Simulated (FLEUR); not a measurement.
# Energy of TiO2 along an even scaling of the cell

System: TiO2 (P4₂/mnm, 6 atoms in the cell).
Method: Kohn-Sham DFT of a periodic cell, WC, all-electron, no spin polarisation (FLEUR MaX-R8.1 (later development tree)).

The 5 runs differ only in the geometry, by an even scaling of the cell at fixed fractional positions. The structure derives from a Materials Project entry.

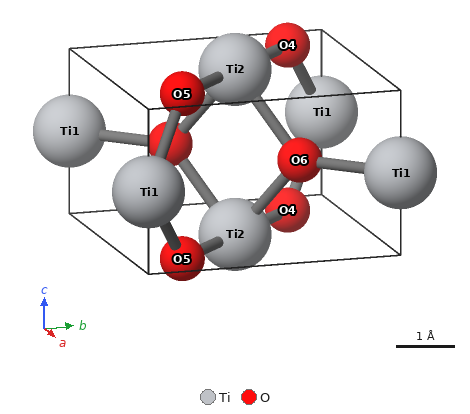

Figure 1. The structure of run 3 (ball-and-stick view of the cell of the calculation, seen slightly off an axis; atoms are numbered from 1 in the order of the input).

## Input of run 3
```
<?xml version="1.0" encoding="UTF-8" standalone="no"?>
<fleurInput fleurInputVersion="0.39">
   <comment>
      TiO2                                                                                                
   </comment>
   <calculationSetup>
      <cutoffs Kmax="5.21" Gmax="16.2" GmaxXC="16.2" numbands="0"/>
      <scfLoop itmax="60" minDistance="0.00001" maxIterBroyd="15" imix="Anderson" alpha="0.05" precondParam="0.0" spinf="2.0" sdNocoIR="T"/>
      <coreElectrons ctail="T" frcor="F" kcrel="0" coretail_lmax="0"/>
      <xcFunctional name="wc" relativisticCorrections="F"/>
      <magnetism jspins="1"/>
      <soc l_soc="F" theta="0.0" phi="0.0" spav="F"/>
      <expertModes spex="0" secvar="F"/>
      <geometryOptimization l_f="F" forcealpha="1.0" forcemix="BFGS" epsdisp="0.00001" epsforce="0.00001"/>
      <ldaU l_linMix="F" mixParam="0.05" spinf="1.0"/>
   </calculationSetup>
   <cell>
      <bzIntegration valenceElectrons="48.0" mode="hist" fermiSmearingEnergy="0.00183747">
         <kPointListSelection listName="default-1"/>
         <!-- k-points included here -->
         <xi:include xmlns:xi="http://www.w3.org/2001/XInclude" href="kpts.xml"> </xi:include>
      </bzIntegration>
      <!-- symmetry operations included here -->
      <xi:include xmlns:xi="http://www.w3.org/2001/XInclude" href="sym.xml"> </xi:include>
      <bulkLattice scale="1.0000000000">
         <bravaisMatrix>
            <row-1>    8.6924327598839817     0.0000000000000000     0.0000000000000000</row-1>
            <row-2>    0.0000000000000000     8.6924327598839817     0.0000000000000000</row-2>
            <row-3>    0.0000000000000000     0.0000000000000000     5.5921031726025685</row-3>
         </bravaisMatrix>
      </bulkLattice>
   </cell>
   <atomSpecies>
      <species name="Titanium (Ti)" element="Ti" atomicNumber="22">
         <mtSphere radius="1.88" gridPoints="641" logIncrement="0.018"/>
         <atomicCutoffs lmax="8" lnonsphr="6"/>
         <electronConfig flipSpins="F">
            <coreConfig>(1s1/2) (2s1/2) (2p1/2) (2p3/2)</coreConfig>
            <valenceConfig>(3s1/2) (3p1/2) (3p3/2) (4s1/2) (3d3/2) (3d5/2)</valenceConfig>
            <stateOccupation state="(3d3/2)" spinUp="0.400000" spinDown="0.400000"/>
            <stateOccupation state="(3d5/2)" spinUp="0.600000" spinDown="0.600000"/>
         </electronConfig>
         <energyParameters s="4" p="4" d="3" f="4"/>
         <lo type="SCLO" l="0" n="3" eDeriv="0"/>
         <lo type="SCLO" l="1" n="3" eDeriv="0"/>
         <lo type="SCLO" l="1" n="3" eDeriv="1"/>
         <lo type="SCLO" l="2" n="3" eDeriv="2"/>
         <lo type="SCLO" l="3" n="4" eDeriv="2"/>
      </species>
      <species name="Oxygen (O)" element="O" atomicNumber="8">
         <mtSphere radius="1.44" gridPoints="489" logIncrement="0.022"/>
         <atomicCutoffs lmax="8" lnonsphr="6"/>
         <electronConfig flipSpins="F">
            <coreConfig>(1s1/2)</coreConfig>
            <valenceConfig>(2s1/2) (2p1/2) (2p3/2)</valenceConfig>
            <stateOccupation state="(2p1/2)" spinUp="0.666667" spinDown="0.666667"/>
            <stateOccupation state="(2p3/2)" spinUp="1.333333" spinDown="1.333333"/>
         </electronConfig>
         <energyParameters s="2" p="2" d="3" f="4"/>
         <lo type="SCLO" l="0" n="2" eDeriv="2"/>
         <lo type="SCLO" l="1" n="2" eDeriv="2"/>
         <lo type="SCLO" l="2" n="3" eDeriv="2"/>
      </species>
   </atomSpecies>
   <atomGroups>
      <atomGroup species="Titanium (Ti)">
         <relPos label="                   1">.0000000000 .0000000000 1.000/2.000</relPos>
         <relPos label="                   2">1.000/2.000 1.000/2.000 .0000000000</relPos>
         <force calculate="T" relaxXYZ="TTT"/>
      </atomGroup>
      <atomGroup species="Oxygen (O)">
         <relPos label="                   3">.3043213200 .3043213200 1.000/2.000</relPos>
         <relPos label="                   4">.1956786800 -.1956786800 .0000000000</relPos>
         <relPos label="                   5">-.1956786800 .1956786800 .0000000000</relPos>
         <relPos label="                   6">-.3043213200 -.3043213200 1.000/2.000</relPos>
         <force calculate="T" relaxXYZ="TTT"/>
      </atomGroup>
   </atomGroups>
   <output dos="F" band="F" slice="F">
      <checks vchk="F" cdinf="F"/>
      <bandDOS minEnergy="-.5*Htr" maxEnergy="0.5*Htr" sigma="0.015" storeEVData="T"/>
      <vacuumDOS vacdos="F" integ="F" star="F" nstars="0" locx1="0.0" locy1="0.0" locx2="0.0" locy2="0.0" nstm="0" tworkf="0.0"/>
      <unfoldingBand unfoldBand="F" supercellX="1" supercellY="1" supercellZ="1"/>
      <plotting iplot="0" polar="F">
         <plot TwoD="T" vec1="  1.0  0.0  0.0" vec2="  0.0  1.0  0.0" vec3="  0.0  0.0  1.0" zero="  0.0  0.0  0.0" file="plot"/>
      </plotting>
      <chargeDensitySlicing numkpt="0" minEigenval="0.0" maxEigenval="0.0" nnne="0" pallst="F"/>
      <specialOutput eonly="F"/>
      <moessbauerParams electricFieldGradient="T" isomerShift="T" coreHyperfine="T" valenceHyperfine="T"/>
      <magneticCircularDichroism mcd="F" energyLo="-10.0" energyUp="0.0"/>
   </output>
  <!-- We include the file relax.xml here to enable relaxations (see documentation) -->
  <xi:include xmlns:xi="http://www.w3.org/2001/XInclude" href="relax.xml"> <xi:fallback/> </xi:include>
</fleurInput>
```

Command:
```bash
inpgen -f crystal.txt -profile fastHighL; fleur_MPI
```

Run 4 has the same physical settings and fractional positions; its lattice vectors (Å) are:
```
   4.660368    0.000000    0.000000
   0.000000    4.660368    0.000000
   0.000000    0.000000    2.998155
```

## Results, with one run withheld

```csv
run,volume per atom (Å³),"free energy per atom, from the lowest run given (meV)",gap on the mesh (eV)
1,9.809,20.60,1.97
2,10.018,6.34,1.92
3,10.435,0.00,1.82
4,10.853,?,?
5,11.062,34.90,1.68
```

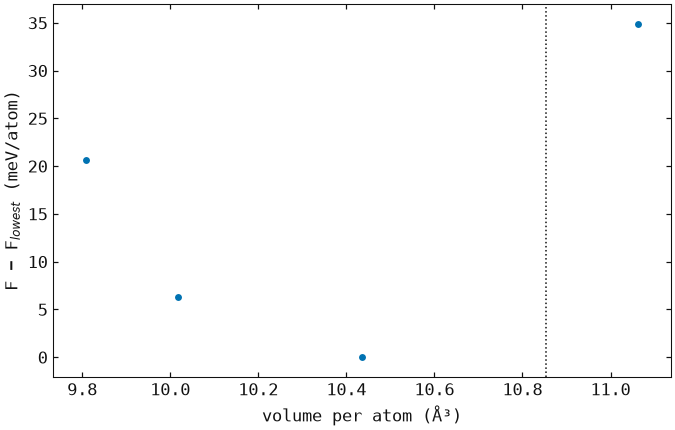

Figure 2. Free energy per atom of the runs given; the dotted line marks run 4.

What should run 4 give?

A quadratic polynomial in V^(−2/3) (the Birch–Murnaghan form), fitted to the 4 runs given, misses them by at most 0.08 meV per atom. With x = V^(−2/3) − 0.21106 Å⁻², it reads F = −0.91493 + 130.41 x + 3.9935e+05 x² (meV per atom). At run 4 it gives 18.06 meV per atom, and the run itself gives 18.15. The fit has its minimum at 10.325 Å³ per atom, where V d²F/dV² gives 245 GPa. Cell shape and fractional positions are held, so this is the stiffness under even scaling; the relaxed bulk modulus wasn't computed. The gap on the mesh goes, without turning, from 1.97 eV in run 1 to 1.68 eV in run 5; run 4 has 1.73 eV. These are gaps of this functional on this mesh, which can miss the band edges; they aren't the measured gap.

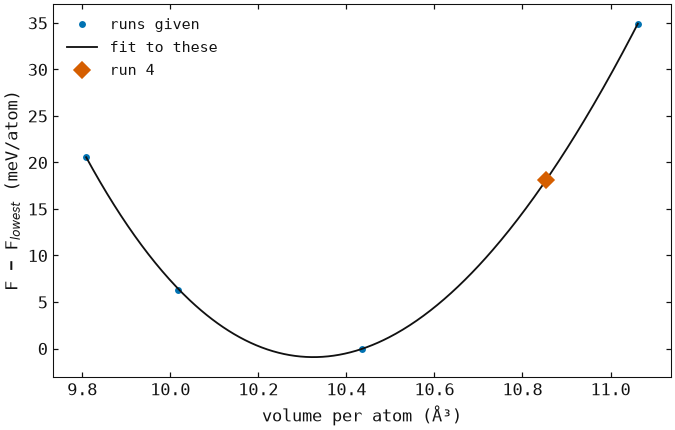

Figure 3. The fit and the withheld run.

## Output (run 4)
```
Welcome to FLEUR        (www.flapw.de)
      MaX-Release 8.1          (www.max-centre.eu)

 ========== k-point set info ==========
 Selected k-point list: default-1
 k-point list type: mesh
 6 x 6 x 9
 Number of k points: 50

 ------------Calculation Setup---------------------------
 Number of MPI-tasks      :            1
 Number of PE/node        :            1
 Number of OMP-threads    :            1
 Most efficient MPI parallelization for:
           1           2           5          10          25          50
 Additional eigenvalue parallelization possible
 Number of basis functions:         1278
 Approximate size of matrices (H+S) per k-point:         0.024 GB
 --------------------------------------------------------

 Iteration:     1   Distance:      34.87162802 me/bohr^3

 Iteration:     2   Distance:      29.01301906 me/bohr^3

 Iteration:     3   Distance:      10.86097316 me/bohr^3

 Iteration:     4   Distance:      11.71931716 me/bohr^3

 Iteration:     5   Distance:       3.37518490 me/bohr^3

 Iteration:     6   Distance:       1.01920508 me/bohr^3

 Iteration:     7   Distance:       0.85928543 me/bohr^3

 Iteration:     8   Distance:       0.63356526 me/bohr^3

 Iteration:     9   Distance:       0.11665159 me/bohr^3

 Iteration:    10   Distance:       0.18142693 me/bohr^3

 Iteration:    11   Distance:       0.05590875 me/bohr^3

 Iteration:    12   Distance:       0.01222862 me/bohr^3

 Iteration:    13   Distance:       0.00339418 me/bohr^3

 Iteration:    14   Distance:       0.00033478 me/bohr^3

 Iteration:    15   Distance:       0.00041159 me/bohr^3

 Iteration:    16   Distance:       0.00030068 me/bohr^3

 Iteration:    17   Distance:       0.00008427 me/bohr^3

 Iteration:    18   Distance:       0.00001469 me/bohr^3

 Iteration:    19   Distance:       0.00000293 me/bohr^3

 ********************************************************************
 Run finished successfully
 Stop message:
   all done
 ********************************************************************
```

Run times: 5 timed runs behind this (WC equation of state; inputs of 6 atoms) took 7.4 to 10 min of wall time each (median 8.6 min), on one thread of Arm Neoverse V1. The hosts were shared with other jobs, which can slow a run.
